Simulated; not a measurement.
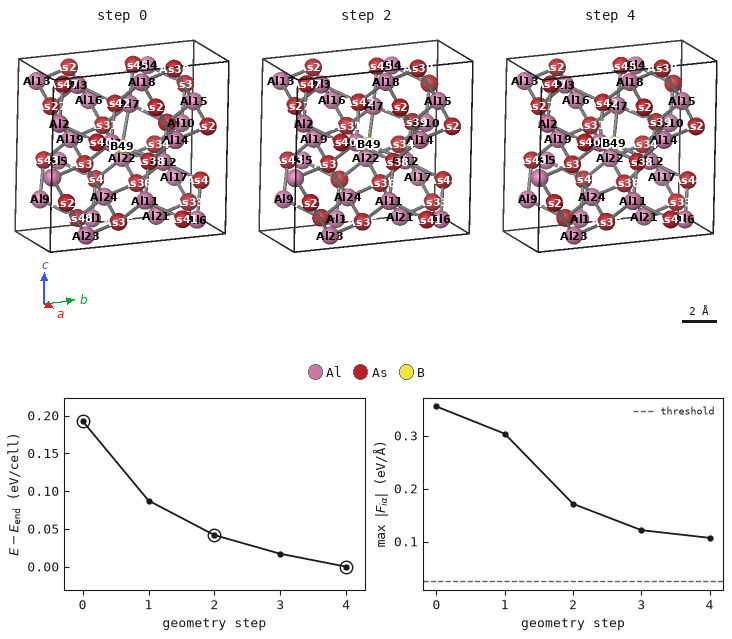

Frames of a relaxation of a defect cell of composition Al$_{24}$BAs$_{24}$, marked on the history of the run. A ball-and-stick model of the cell of the calculation (origin shifted), seen slightly off an axis.

Case: B interstitial, charge +0, atoms relaxed at the host's cell.

These are results of DFT PBE, scalar-relativistic, plane waves, PAW, not measurements. Set-up: plane-wave cutoff 420 eV; k-point mesh 2 × 2 × 2; occupations gaussian; smearing width 0.01 eV; mesh shifted by (0.5, 0.5, 0.5); collinear spin; atoms relaxed in a fixed cell; force threshold 0.025 eV/Å; at most 45 steps.

Q: Describe the path.

A: The run was cut off at its time limit before it had confirmed the relaxation, so the last structure need not be the relaxed one. The largest move is that of the B atom, 0.33 Å along [1 1 1]. Largest moves by element: B 0.33 Å, Al 0.10 Å, As 0.07 Å. The cell doesn't change. Near-neighbour distances that change, for instance: Al–B 2.615 → 2.382 Å, Al–As 2.478 → 2.516 Å, Al–As 2.478 → 2.488 Å. Bond angles that change, for instance: Al–As–Al 109.3° → 102.3°, As–Al–As 109.3° → 106.0°, As–Al–As 109.3° → 112.5°. Over 4 geometry steps the energy falls by 0.193 eV per cell of the calculation. The largest force component goes from 0.36 to 0.11 eV/Å. From step 0 to 2: the B atom moves most (0.23 Å), energy −0.151 eV per cell of the calculation. From step 2 to 4: the B atom moves most (0.10 Å), energy −41.8 meV per cell of the calculation.

Timing: the PBE relaxation behind this (49 atoms in its input) was stopped at its time limit after 7.8 min of wall time on 4 threads (processor not recorded). Command: `dft run input.yaml --threads 4 --pin off --max-ram 6144MiB --backend cpu --events-out ev --progress --plain --runs-dir out`. The program was a development build.
